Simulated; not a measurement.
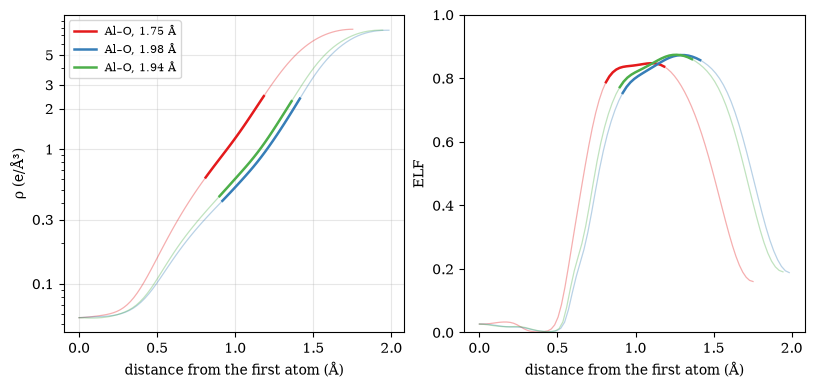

Al₂O₃. Valence charge density (pseudo) and electron localisation function along straight lines between neighbouring atoms. Thin, pale parts lie inside the atomic spheres.

Space group R3m; a cell that goes back to a database of computed crystals (as listed there, or changed since), not necessarily the ambient phase; computed pressure about −11 GPa in this cell.

Computed with an electronic-structure code, DFT LDA, scalar-relativistic, plane waves, PAW.

The density is the valence pseudo-density of a PAW calculation; it isn't the true density close to the nuclei.

```yaml
crystal:
  lattice:
    - [3.03480, 0.00000, 0.00000]
    - [-1.51740, 2.62821, 0.00000]
    - [0.00000, 0.00000, 17.50525]
  atoms:
    - { symbol: Al, position: [0.66667, 0.33333, 0.14038] }
    - { symbol: Al, position: [0.33333, 0.66667, 0.47372] }
    - { symbol: Al, position: [0.00000, 0.00000, 0.80705] }
    - { symbol: Al, position: [0.00000, 0.00000, 0.30681] }
    - { symbol: Al, position: [0.66667, 0.33333, 0.64015] }
    - { symbol: Al, position: [0.33333, 0.66667, 0.97348] }
    - { symbol: O, position: [0.66667, 0.33333, 0.30514] }
    - { symbol: O, position: [0.33333, 0.66667, 0.63847] }
    - { symbol: O, position: [0.00000, 0.00000, 0.97180] }
    - { symbol: O, position: [0.33333, 0.66667, 0.08454] }
    - { symbol: O, position: [0.00000, 0.00000, 0.41787] }
    - { symbol: O, position: [0.66667, 0.33333, 0.75121] }
    - { symbol: O, position: [0.00000, 0.00000, 0.19346] }
    - { symbol: O, position: [0.66667, 0.33333, 0.52679] }
    - { symbol: O, position: [0.33333, 0.66667, 0.86013] }
```

Question: What can be read from the curves?

Answer: Al–O (1.75 Å): the density is about 0.78 e/Å³ at the midpoint; the ELF peaks at about 0.85 in the valence shell of O, 0.7 Å from its nucleus, and is about 0.85 at the midpoint.
Al–O (1.98 Å): ρ is about 0.51 e/Å³ halfway; the ELF peaks at about 0.85 in the valence shell of O, 0.7 Å from its nucleus, and is about 0.80 at the midpoint.
Al–O (1.94 Å): the density is about 0.56 e/Å³ at the midpoint; the ELF peaks at about 0.85 in the valence shell of O, 0.7 Å from its nucleus, and is about 0.80 at the midpoint.

Run time: the LDA single point behind this (5 atoms in its input) took 3.3 min of wall time on one thread of Intel Xeon at 2.5 GHz (Skylake/Cascade Lake), with a peak memory of 0.61 GiB. The command was `dft run input.yaml --threads 1 --pin off --max-ram 2560MiB --backend cpu --events-out ev --progress --plain --runs-dir out`. The host was shared with other jobs. The program was a development build.
